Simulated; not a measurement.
The coordinates of a crystal:

```
CELL_PARAMETERS angstrom
3.29950 0.00000 0.00000
0.00000 3.29950 0.00000
0.00000 0.00000 8.04232
ATOMIC_POSITIONS crystal
Si 0.00000 0.00000 0.33670
Si 0.50000 0.50000 0.16330
Mo 0.00000 0.00000 0.00000
Si 0.50000 0.50000 0.83670
Si 0.00000 0.00000 0.66330
Mo 0.50000 0.50000 0.50000
```

**What crystal do these data define?**

Chemical formula Si₂Mo. Its lattice is body-centred tetragonal, its space group I4/mmm (No. 139). With Z = 2, the cell contains 4 Si, 2 Mo. About every Mo there are ten Si at 2.68 to 2.71 Å. Some metal-metal contacts may not be counted. The bonds build a three-dimensional framework.

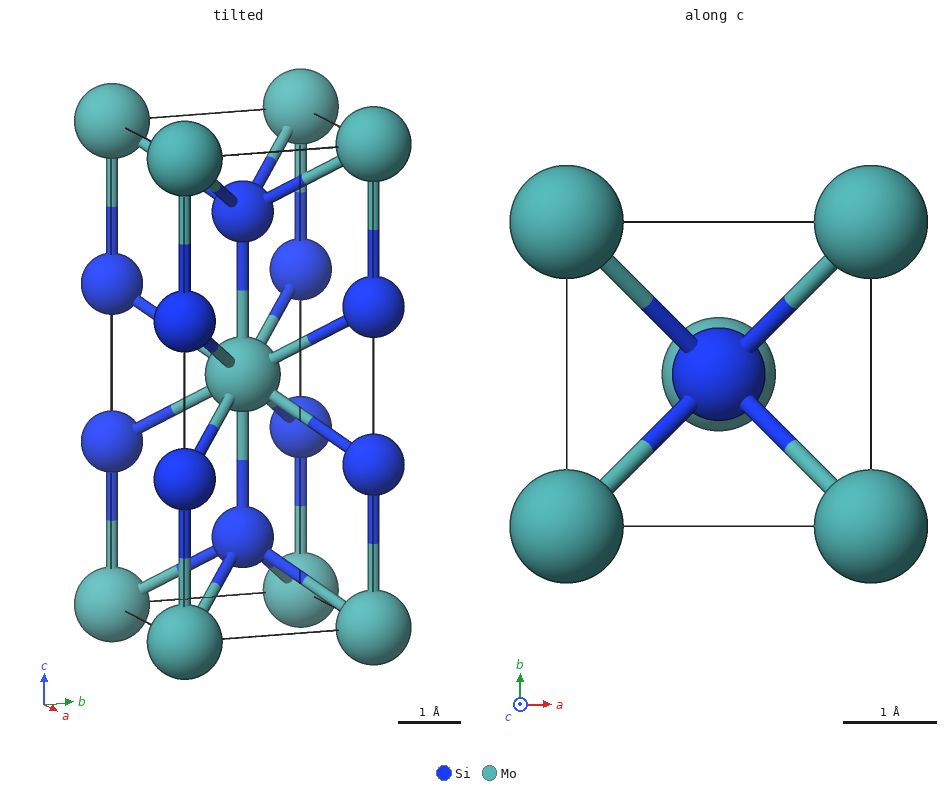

The image is a ball-and-stick drawing of a crystal, viewed slightly off an axis and along the c axis. Lines trace the edges of the conventional unit cell. Colours: silicon blue, molybdenum teal.

The starting point was a structure based on an entry of the Crystallography Open Database. It was relaxed at fixed volume with DFT PBEsol, scalar-relativistic, plane waves, PAW.

At this level of theory the cell isn't at rest (stretched, at -17 GPa), so its distances can differ from those at equilibrium, the more so the softer the solid.

The PBEsol fixed-volume relaxation behind this (3 atoms in its input) needed 75 s (wall time) on one thread of Arm Neoverse V2, with a peak memory of 0.58 GiB. Command: `dft run input.yaml --threads 1 --pin off --max-ram 2560MiB --backend cpu --events-out ev --progress --plain --runs-dir out`. The host was shared, so the time is rough. The program was a development build.
